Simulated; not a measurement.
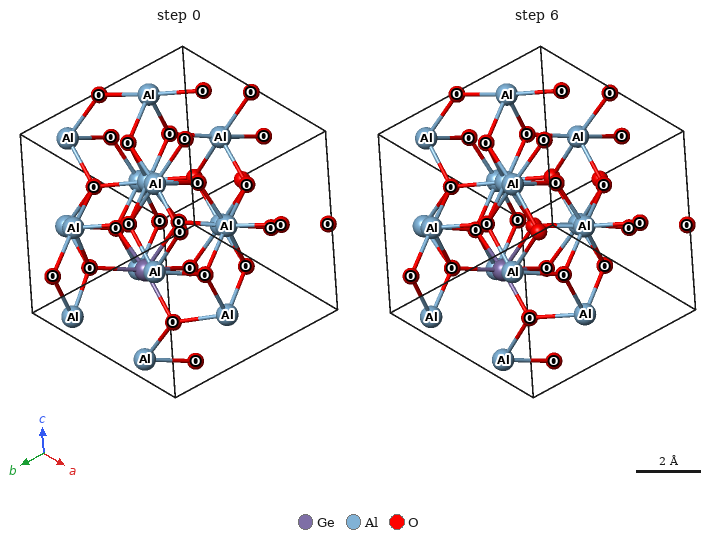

The structure of a defect cell of composition Al$_{15}$GeO$_{24}$ (cell charge +1) before (left) and after (right) a relaxation, at one scale.

A ball-and-stick model of the cell of the calculation (origin shifted), seen from a free direction.

Level of theory: DFT PBE, scalar-relativistic, plane waves, PAW. Set-up: plane-wave cutoff 420 eV; k-point mesh 2 × 2 × 2; occupations gaussian; smearing width 0.02 eV; mesh shifted by (0.5, 0.5, 0.5); no spin polarisation; atoms relaxed in a fixed cell; force threshold 0.03 eV/Å; at most 40 steps.

Q: Describe what moved and what it gained.

A: The energy falls by 1.150 eV per cell of the calculation in 5 accepted moves (6 points after the start). The largest force component goes from 2.7 to 0.012 eV/Å. 1 step only repeated the SCF at the same geometry. The largest moves, 0.16 Å, are those of O atoms. By element the largest moves are O 0.16 Å, Ge 0.11 Å, Al 0.07 Å. The cell doesn't change. Near-neighbour distances that change, for instance: Ge–O 2.149 → 1.984 Å, Ge–O 1.978 → 1.868 Å, Al–O 1.921 → 2.023 Å, Al–O 1.847 → 1.901 Å. Among the angles between lasting bonds that change: O–Al–O 91.6° → 84.0°, Al–O–Al 138.5° → 131.8°, O–Al–O 167.7° → 161.2°.

Limits of the set-up: the periodic images lie only 7.1 Å apart, so the values are limited by the cell's size; the cell is charged, on a uniform background, and energies carry no finite-size correction.

Time and hardware: the PBE relaxation behind this (40 atoms in its input) took 21 s (wall time) on 8 threads of Arm Neoverse V1, with a peak memory of 0.83 GiB. Launch command: `dft run input.yaml --threads 8 --pin off --max-ram 16384MiB --backend cpu --events-out ev --progress --plain --runs-dir out`. The host was shared, and the program was a development build.
